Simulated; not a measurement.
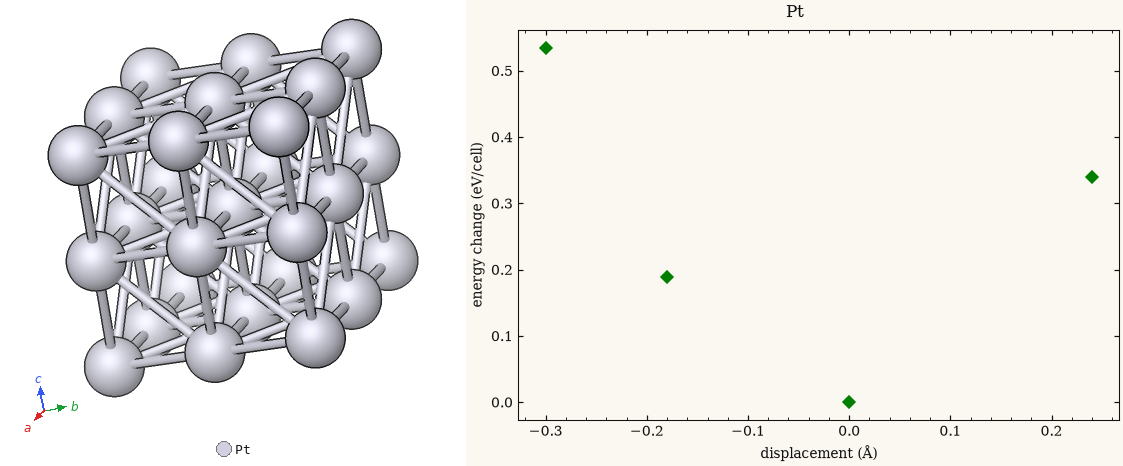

Plotted: energy change against displacement for Pt, space group Fm-3m (No. 225). The cell is drawn beside the plot.

Structure:
```
CELL_PARAMETERS angstrom
0.00000 3.97011 -3.97011
3.97011 3.97011 0.00000
3.97011 0.00000 -3.97011
ATOMIC_POSITIONS crystal
Pt 0.50000 0.00000 0.50000
Pt 0.50000 0.50000 0.50000
Pt 0.00000 0.00000 0.50000
Pt 0.00000 0.50000 0.50000
Pt 0.50000 0.00000 0.00000
Pt 0.50000 0.50000 0.00000
Pt 0.00000 0.00000 0.00000
Pt 0.00000 0.50000 0.00000
```

Method: one atom of a crystal moved along a line, all else fixed, by plane-wave density functional theory with PAW datasets, free energies less that of the undisturbed cell, pressure positive in compression; scalar-relativistic. Level: PBE, no spin polarisation.

- wave cutoff: 420 eV
- k mesh: 14×14×14
- occupations: Gaussian
- smearing width: 0.15 eV
- k shift: (0, 0, 0) (mesh steps)
- start: relaxed
- moved atom: 1
- direction: (0, 0, 1) (Cartesian unit vector)

From this curve and the settings, what does the calculation give for the force along the direction (sum over moved atoms) and pressure at the same points?

The force along the direction (sum over moved atoms) falls from 3.64 eV/Å at displacement −0.30 Å to −2.87 eV/Å at 0.24 Å, and changes sign near 0.00 Å. The pressure goes from 3.121 GPa at displacement −0.30 Å to 2.025 GPa at 0.24 Å, not monotonically, with a low of 0.086 GPa at 0.00 Å.

```csv
displacement (Å),force along the direction (sum over moved atoms) (eV/Å),pressure (GPa)
-0.30,3.64,3.121
-0.18,2.12,1.174
0.00,0.00,0.086
0.24,-2.87,2.025
```

Run times: 4 of the runs behind this (PBE single point; inputs of 8 atoms) took 27 s to 2.9 min of wall time each, on 1 to 2 threads of Arm Neoverse V2 or Intel Xeon at 2.7 GHz. Launch command of the longest: `dft run input.yaml --threads 1 --pin off --max-ram 2560MiB --backend cpu --events-out ev --progress --plain --runs-dir out`. The hosts were shared, and the program was a development build.
